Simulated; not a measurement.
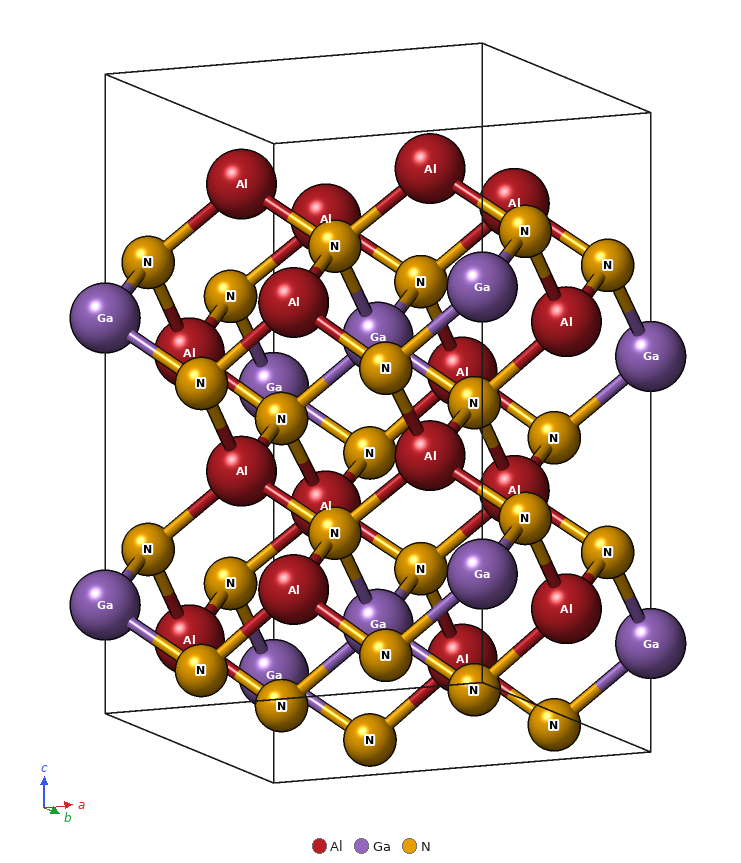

Crystal structure, ball-and-stick style, seen from a general direction. The box is the conventional unit cell; atoms on or close to its faces, edges and corners are drawn wherever they repeat.

Al₃GaN₄, space group Cmm2 (No. 35), a = 6.22 Å, b = 6.22 Å, c = 9.80 Å, α = 90.00°, β = 90.00°, γ = 90.00°.

The calculation used DFT r2SCAN, scalar-relativistic, plane waves, PAW, with E_cut = 500 eV, k-points about 0.29 Å⁻¹ apart, Gaussian smearing of 0.05 eV, no spin polarisation.

What is the band gap, if any?

No gap: in this calculation bands cross the Fermi level.

Would the cell expand or shrink if it could?

The computed pressure is -6.9 GPa (stretched: it would shrink). The stress isn't hydrostatic: its largest component is 19.8 GPa in size.

The model was built from a structure listed in the Materials Project. The crystal was then opened or pressed together across a cut. A calculation with the program used it as input.

At this level of theory the run's own cell isn't at rest (stretched, at -7 GPa and forces up to 4.0 eV/Å), so its distances can differ from those at equilibrium, the more so the softer the solid.

Run time: the r2SCAN single point behind this (16 atoms in its input) needed 30 s of wall time on 2 threads of Arm Neoverse V2, with a peak memory of 0.81 GiB. Command: `dft run input.yaml --threads 2 --pin off --max-ram 5120MiB --backend cpu --events-out ev --progress --plain --runs-dir out`. The host was shared, so the time is rough. The program was a development build.
